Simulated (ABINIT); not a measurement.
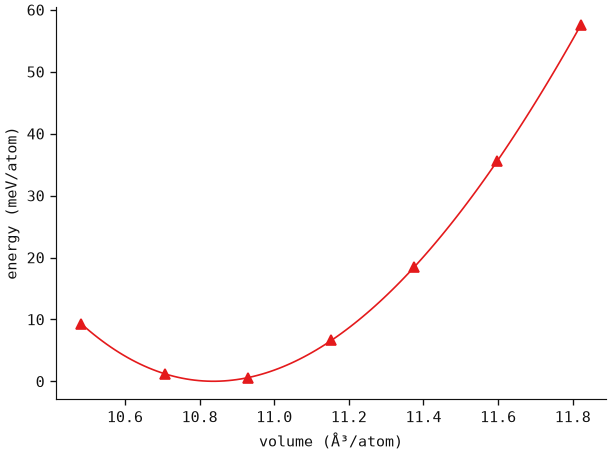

The plot gives the computed energy against volume for HfO₂, space group Fm-3m (No. 225).

Starting cell:
```
CELL_PARAMETERS angstrom
0.00000 2.55750 2.55750
2.55750 0.00000 2.55750
2.55750 2.55750 0.00000
ATOMIC_POSITIONS crystal
Hf 0.00000 0.00000 0.00000
O 0.75000 0.75000 0.75000
O 0.25000 0.25000 0.25000
```

Computed with ABINIT 10.8.3: plane-wave DFT, no spin polarisation; energies at scaled volumes of the given cell, shape and fractions fixed, counted from the fit's minimum, third-order Birch-Murnaghan fit. Level: HCTH407.

- k mesh: 9×9×9
- occupations: Fermi–Dirac
- smearing width: 0.05 eV
- potentials: JTH PAW PBE v2.0
- wave cutoff: 625.9 eV
- program settings: ecut fine grid 1224.51 eV

This calculation gives: equilibrium volume 10.84 Å³/atom and bulk modulus 242 GPa.

Now the level changes from HCTH407 to PBEsol. The second calculation uses wave cutoff 489.805 eV and k mesh 9×9×9. What happens?

The equilibrium volume falls from 10.84 to 10.58 Å³/atom (−2.4 %) and the bulk modulus rises from 242 to 269 GPa (+11 %).

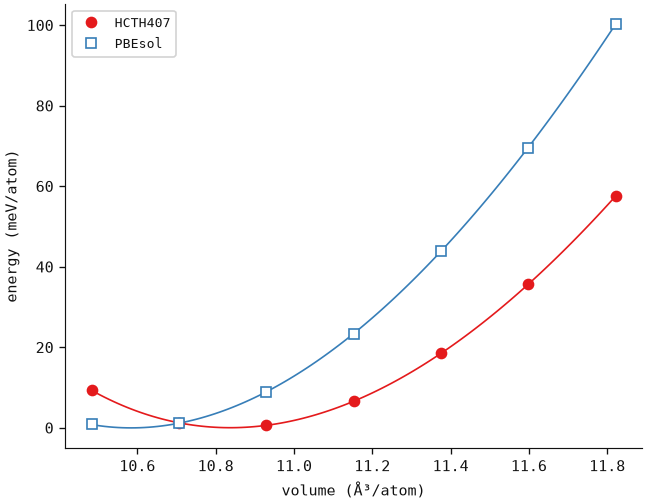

The two results together.

For HCTH407, limits of the calculation: pressures at fixed basis lie under the slope of the energies.

For PBEsol, limits of the calculation: pressures at fixed basis lie under the slope of the energies; the cutoff is too low for a sound stress, which is left out.

V0 and the bulk modulus come from third-order Birch–Murnaghan fits.

Wall time of the runs with 3 atoms in the input: PBEsol equation of state, 2.6 min; HCTH407 equation of state, 3.3 min. They ran on one thread of Arm Neoverse V1. Launch command: `abinit run.abi > log 2>&1`. The times give a sense of scale, and aren't a controlled comparison. The hosts were shared with other jobs.
